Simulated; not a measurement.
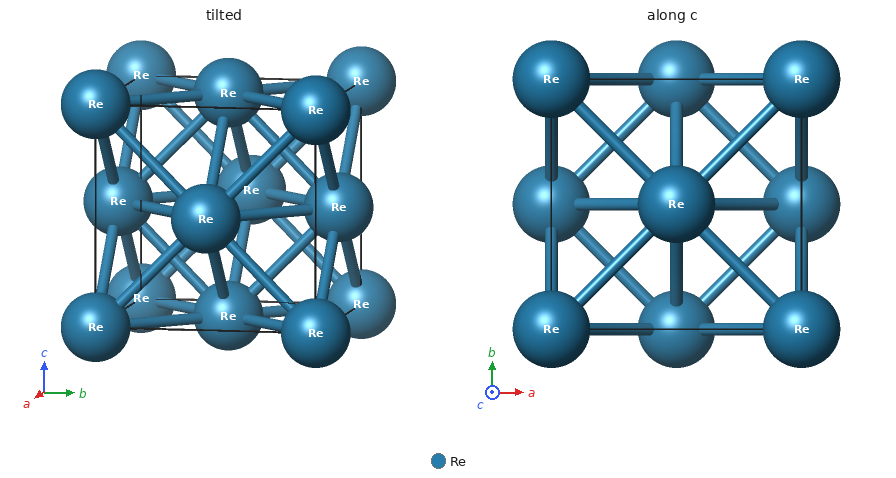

The image is a ball-and-stick drawing of a crystal, viewed slightly off an axis and along the c axis. The lines enclose the conventional unit cell; boundary atoms appear with their images.

What can be read from this drawing?

- The element is rhenium.
- The lattice is face-centred cubic and the space group Fm-3m (No. 225).
- Prototype: face-centred cubic (Cu type).
- The cell holds four atoms.
- Re is linked to twelve Re in a cuboctahedral arrangement.
- The bonds build a three-dimensional framework.

Provenance: a structure as deposited in the Crystallography Open Database. Earlier steps of the study may have refined or changed the cell and positions. It was the input of a calculation with the program.

At this level of theory the cell isn't at rest (stretched, at -19 GPa), so its distances can differ from those at equilibrium, the more so the softer the solid.

Run time: a run of the PBEsol single point behind this took 1.6 s of wall time on one thread of Intel Xeon at 2.5 GHz (Skylake/Cascade Lake), with a peak memory of 0.28 GiB. The host was shared with other jobs. The program was a development build.
